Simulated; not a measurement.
The calculation's input:

```
crystal:
  lattice:
    - [3.0553550827, 0.0, 0.0]
    - [-1.5276775413, 2.6460151191, 0.0]
    - [0.0, 0.0, 5.0141197845]
  atoms:
    - { symbol: Si, position: [0.6666666667, 0.3333333333, 0.5] }
    - { symbol: Si, position: [0.3333333333, 0.6666666667, 0.0] }
    - { symbol: C, position: [0.6666666667, 0.3333333333, 0.885] }
    - { symbol: C, position: [0.3333333333, 0.6666666667, 0.385] }
hamiltonian:
  xc: revpbe
  pseudopotentials: { kind: paw }
kpoints:
  mp_grid: { grid: [10, 10, 5] }
scf:
  occupations: { method: fermi_dirac, width: 0.05 }
output:
  forces: true
  stress: true
  eigenvalues: true
  write_density: true
  write_potential: true
  elf: true
  volumetric_format: npy
```

Launched as:

```sh
dft run input.yaml --threads 2 --pin off --max-ram 5120MiB --backend cpu --events-out ev --progress --plain --runs-dir out
```

Below, planes, directions and counts refer to the conventional cell (a = 3.06 Å, b = 3.06 Å, c = 5.01 Å, α = 90.00°, β = 90.00°, γ = 120.00°).

Space group P6₃mc; not relaxed (largest force 0.8 eV/Å); computed pressure about 11 GPa in this cell.

Method: Kohn-Sham DFT of a periodic cell, revPBE, built-in PAW.

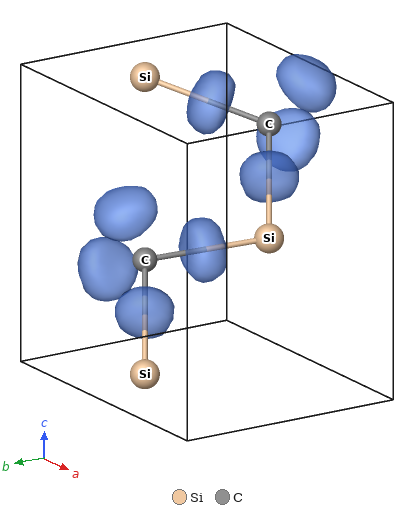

SiC. Isosurface of the electron localisation function at 0.85 (blue), seen at an oblique angle. Only the valence region is drawn (cores and ρ < 0.01 e/Å³ removed). Sticks mark near contacts.

In a PAW calculation such maps are meaningful between the atoms, not at the nuclei.

Where are the electrons localised?

The ELF exceeds this value in eight regions between bonded C–Si atoms (shared pairs), counted in one cell of 4 atoms. Regions shared between cells count once. Profiles from the grid: Si–C (1.86 Å): the ELF peaks at about 0.95 between the atoms; a shared electron pair. Si–C (1.93 Å): the ELF peaks at about 0.95 between the atoms; localised, covalent bonding.

Metal or insulator at this level of theory?

It is gapped, with a Kohn–Sham gap of 2.5 eV at the computed k-points, an upper bound to the gap of this method.

The revPBE single point behind this (4 atoms in its input) needed 1.8 s of wall time on 2 threads of Arm Neoverse V1, with a peak memory of 0.3 GiB. The host was shared, and the program was a development build.
